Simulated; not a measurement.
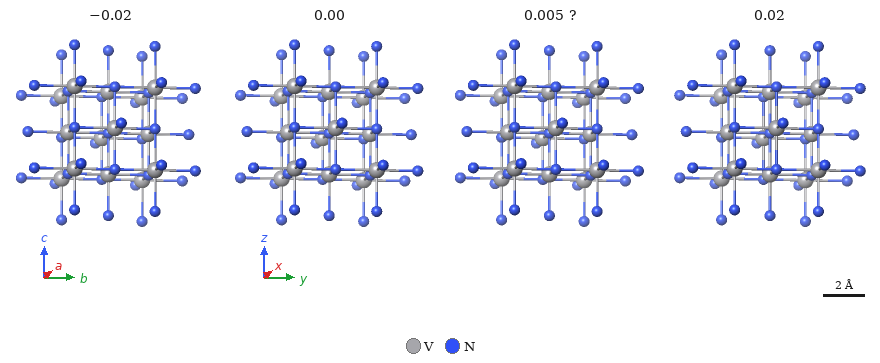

Energy scan for solid VN (Fm-3m), in which the cell is strained along y alone, with the atoms kept at their fractional coordinates. x, y and z are the Cartesian axes of the input. Style: ball-and-stick. Shown: the conventional cell (4 times the calculation's cell), along the a axis, with a slight tilt. Lengths and directions refer to the drawn axes.

Theory: DFT PBE, scalar-relativistic, plane waves, PAW. (plane-wave cutoff 420 eV; k-point mesh 26 × 26 × 26; occupations gaussian; smearing width 0.15 eV; no spin polarisation). Energies (free energies at the smearing named) are counted from the relaxed crystal.

```
strain  energy change (meV/atom)
−0.020                      7.36
−0.010                      1.78
 0.000                      0.00
 0.005                         ?
 0.015                      3.47
 0.020                      6.06
```

### Estimate the missing energy from the other rows, and compare with the calculation.

A straight line between the two neighbours gives 1.16 meV/atom. A cubic through the four nearest rows (−0.010, 0.000, 0.015, 0.020) gives, with Lagrange weights, (−0.1000)(1.78) + (0.7500)(0.00) + (0.6000)(3.47) + (−0.2500)(6.06) = 0.39 meV/atom. The calculation gives 0.39 meV/atom, so the cubic is right to the digits shown and the straight line 0.77 meV/atom too high, as the curve bends upwards here.

The whole profile:

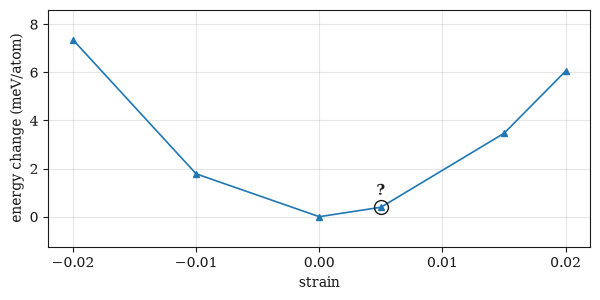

Timing: 6 of the runs behind this (PBE single point; inputs of 2 atoms) needed 5.6 to 45 s of wall time each (median 18 s), on one thread of Intel Xeon Platinum 8488C (Sapphire Rapids). Launch command: `dft run input.yaml --threads 1 --pin off --max-ram 2560MiB --backend cpu --events-out ev --progress --plain --runs-dir out`. The hosts were shared, and the program was a development build.
